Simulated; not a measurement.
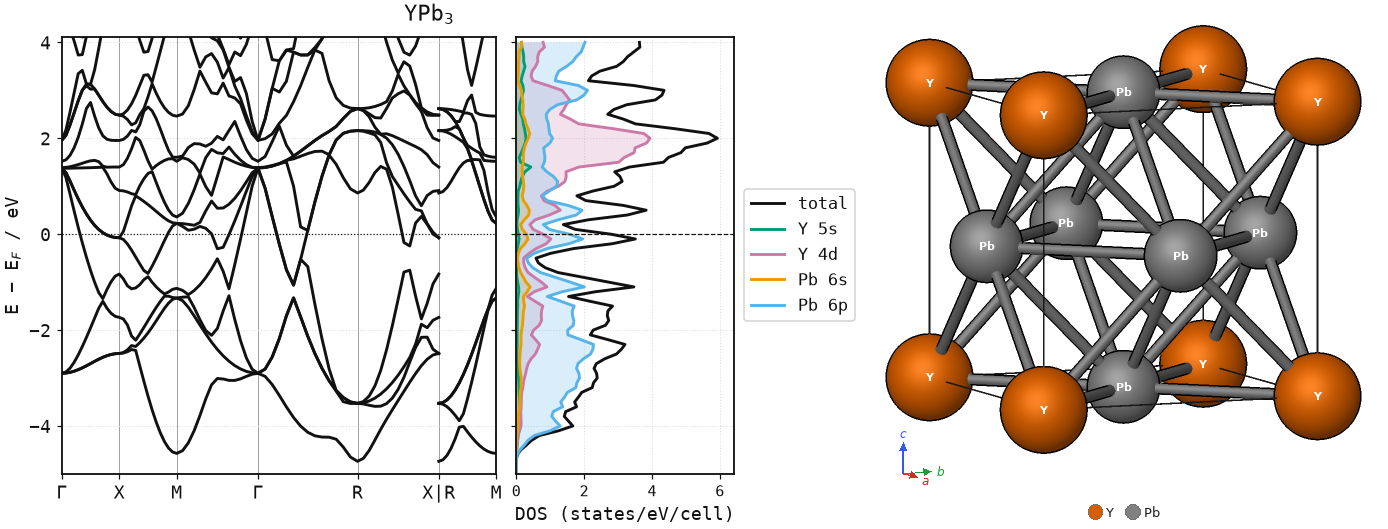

Write a caption that states what the plot shows.

Band structure and density of states of YPb₃, space group Pm-3m, 4 atoms in the cell, beside the structure. Level of theory: DFT PBEsol, scalar-relativistic, plane waves, PAW, no spin polarisation, 10×10×10 k mesh, 420 eV cutoff, Gaussian smearing of 0.1 eV. Energies are counted from the Fermi level. The partial curves are projected on Löwdin-orthogonalised atomic shells.

A metal: bands cross the Fermi level along this path. Bands cross the Fermi level on Γ–X, X–M, M–Γ, Γ–R and R–X, and not on R–M. At Γ the nearest levels lie 2.90 eV below and 1.38 eV above the Fermi level. The density of states at the Fermi level isn't well fixed here: it changes fast, and within 0.3 eV it runs from 1.4 to 3.5 per eV and cell.

Spin-orbit coupling is left out, which matters for Pb.

Cost: a run of the PBEsol single point behind this (4 atoms in its input) needed 51 s of wall time on one thread of Arm Neoverse V2, with a peak memory of 0.55 GiB. The host was shared, and the program was a development build.
